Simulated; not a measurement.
The calculation's input:

```
crystal:
  lattice:
    - [3.5565669337, 0.0, 0.0]
    - [-1.7782834669, 3.0800773149, 0.0]
    - [0.0, 0.0, 6.34762586]
  atoms:
    - { symbol: Ti, position: [0.0, 0.0, 0.0] }
    - { symbol: Se, position: [0.33333333, 0.66666667, 0.23992784] }
    - { symbol: Se, position: [0.66666667, 0.33333333, 0.76007216] }
basis:
  ecutwfc: 420
kpoints:
  mp_grid: { grid: [12, 12, 8] }
hamiltonian:
  xc: pbe
scf:
  occupations: { method: gaussian, width: 0.1 }
output:
  forces: true
  stress: true
  eigenvalues: true
  write_density: true
  write_potential: true
  elf: true
  volumetric_format: npy
relax:
  adjacent_minimum: "off"
  f_tol: 0.005
  max_steps: 80
  cell: { stress_tol: 0.05 }
```

Run with:

```sh
dft run input.yaml --threads 1 --pin off --max-ram 2560MiB --backend cpu --events-out ev --progress --plain --runs-dir out
```

Below, planes, directions and counts refer to the conventional cell (a = 3.54 Å, b = 3.54 Å, c = 6.70 Å, α = 90.00°, β = 90.00°, γ = 120.00°).

The fields are those of the relaxed geometry.

Space group P-3m1; a cell that goes back to a database of computed crystals (as listed there, or changed since), not necessarily the ambient phase; computed without spin polarisation.

Theory: DFT PBE, scalar-relativistic, plane waves, PAW.

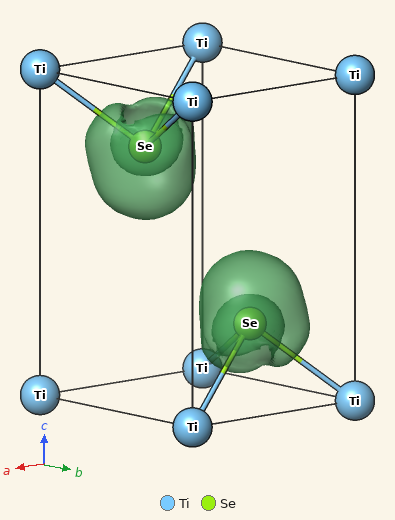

TiSe2. Isosurface of the electron localisation function at 0.75 (green), seen at an oblique angle. Core shells and regions of very low density are left out. Sticks mark near contacts.

Core electrons are frozen (PAW), and the valence fields are smoothed inside the atomic spheres.

Q: Where are the electrons localised?

A: At this value the surface marks out two regions wrapped around Se (the valence shell of each), counted in one cell of 3 atoms. Regions shared between cells count once. Profiles from the grid: Ti–Se (2.56 Å): the ELF is about 0.55 at the midpoint.

Time and hardware: the PBE cell relaxation behind this (3 atoms in its input) took 2 min (wall time) on one thread of Intel Xeon Platinum 8488C (Sapphire Rapids), with a peak memory of 0.56 GiB. The host was shared, so the time is rough. The program was a development build.
